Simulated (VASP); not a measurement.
This input was run:

INCAR:
```
SYSTEM = Al2O3
PREC     = Accurate       ! precision mode
ENCUT    = 520            ! plane-wave cutoff, eV
EDIFF    = 1E-7           ! SCF threshold, eV
ISMEAR   = -1             ! smearing method
SIGMA    = 0.05           ! smearing width, eV
LREAL    = .False.        ! projectors in reciprocal space
LASPH    = .True.         ! aspherical terms in the spheres
NELM     = 100            ! most SCF steps
ALGO     = Normal         ! electronic algorithm
ISIF     = 2              ! what is computed and relaxed
LWAVE    = .False.        ! write WAVECAR
LCHARG   = .False.        ! write CHGCAR
GGA      = B5             ! functional
ALDAX    = 1.0          
AGGAX    = 1.0          
AGGAC    = 1.0          
ALDAC    = 0.0          
NBANDS   = 35             ! bands
```

KPOINTS:
```
regular mesh
0
Gamma
  5 3 7
  0 0 0
```

POSCAR:
```
Al2O3
1.0
    4.6137770000      0.0000000000      0.0000000000
    0.0000000000      9.5632790000      0.0000000000
    0.0000000000      0.0000000000      3.1198620000
Al O
4 6
Direct
    0.9829750000      0.8245730000      0.0000000000
    0.0170250000      0.1754270000      0.0000000000
    0.4829750000      0.6754270000      0.5000000000
    0.5170250000      0.3245730000      0.5000000000
    0.5000000000      0.5000000000      0.5000000000
    0.1236350000      0.7530500000      0.5000000000
    0.3763650000      0.2530500000      0.0000000000
    0.6236350000      0.7469500000      0.0000000000
    0.0000000000      0.0000000000      0.0000000000
    0.8763650000      0.2469500000      0.5000000000
```

KPOINTS_OPT:
```
path GXSYGZURTZ,YT,UX,SR
15
line-mode
reciprocal
 0.0000000000  0.0000000000  0.0000000000  G
 0.0000000000  0.0000000000  0.5000000000  X

 0.0000000000  0.0000000000  0.5000000000  X
 0.5000000000  0.0000000000  0.5000000000  S

 0.5000000000  0.0000000000  0.5000000000  S
 0.5000000000  0.0000000000  0.0000000000  Y

 0.5000000000  0.0000000000  0.0000000000  Y
 0.0000000000  0.0000000000  0.0000000000  G

 0.0000000000  0.0000000000  0.0000000000  G
 0.0000000000  0.5000000000  0.0000000000  Z

 0.0000000000  0.5000000000  0.0000000000  Z
 0.0000000000  0.5000000000  0.5000000000  U

 0.0000000000  0.5000000000  0.5000000000  U
 0.5000000000  0.5000000000  0.5000000000  R

 0.5000000000  0.5000000000  0.5000000000  R
 0.5000000000  0.5000000000  0.0000000000  T

 0.5000000000  0.5000000000  0.0000000000  T
 0.0000000000  0.5000000000  0.0000000000  Z

 0.5000000000  0.0000000000  0.0000000000  Y
 0.5000000000  0.5000000000  0.0000000000  T

 0.0000000000  0.5000000000  0.5000000000  U
 0.0000000000  0.0000000000  0.5000000000  X

 0.5000000000  0.0000000000  0.5000000000  S
 0.5000000000  0.5000000000  0.5000000000  R
```

System: Al₂O₃, space group Pnnm, 10 atoms in the cell.

Method: BLYP, VASP PAW PBE potentials, release 64 (Al, O), no spin polarisation, no spin-orbit coupling, 5×3×7 k mesh, 520 eV cutoff (VASP 6.6.1).

Predict the main features of the band structure. The path is Γ–X–S–Y–Γ–Z–U–R–T–Z|Y–T|U–X|S–R.

The material is gapped. The gap along this path is 3.62 eV and direct: both edges lie at Γ. At Y the top valence band lies only 0.02 eV lower. The top valence level at Γ is a single band, not degenerate (spin aside). The next level lies only 0.06 eV lower. The top valence band spans 0.7 eV and the lowest conduction band 4.2 eV. The direct gaps are 4.31 eV at Z, 8.58 eV at X and 6.11 eV at Y.

The PAW data sets were made with another functional. LDA, GGA and most meta-GGA functionals understate gaps. The usual form of Al2O3 is corundum. In reduced coordinates of the cell that was run, X is (0, 0, 0.5), S is (0.5, 0, 0.5), Y is (0.5, 0, 0), Z is (0, 0.5, 0), U is (0, 0.5, 0.5), R is (0.5, 0.5, 0.5) and T is (0.5, 0.5, 0).

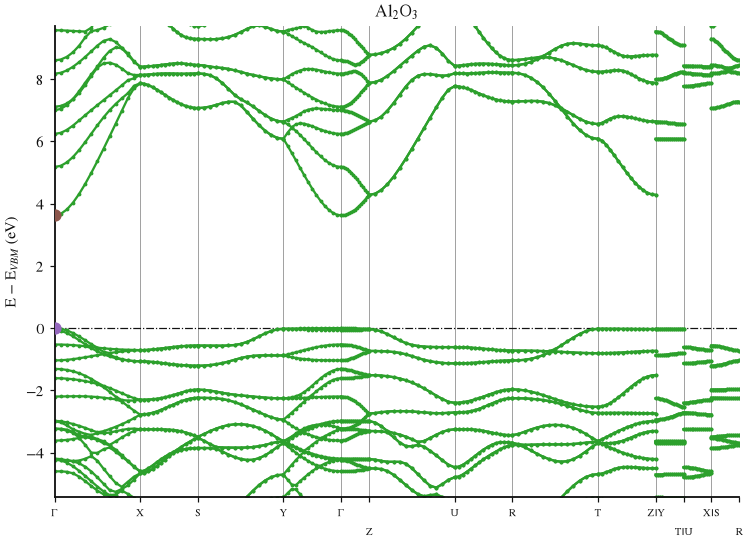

Band structure. Energies are counted from the top of the valence band.

Run time: the BLYP band structure behind this (10 atoms in its input) took 6.4 min on one MPI rank of AMD EPYC 9R45 (Zen 5). Launch command: `mpirun -np 1 vasp_std > vasp.out`. The host was shared, so the time is rough.
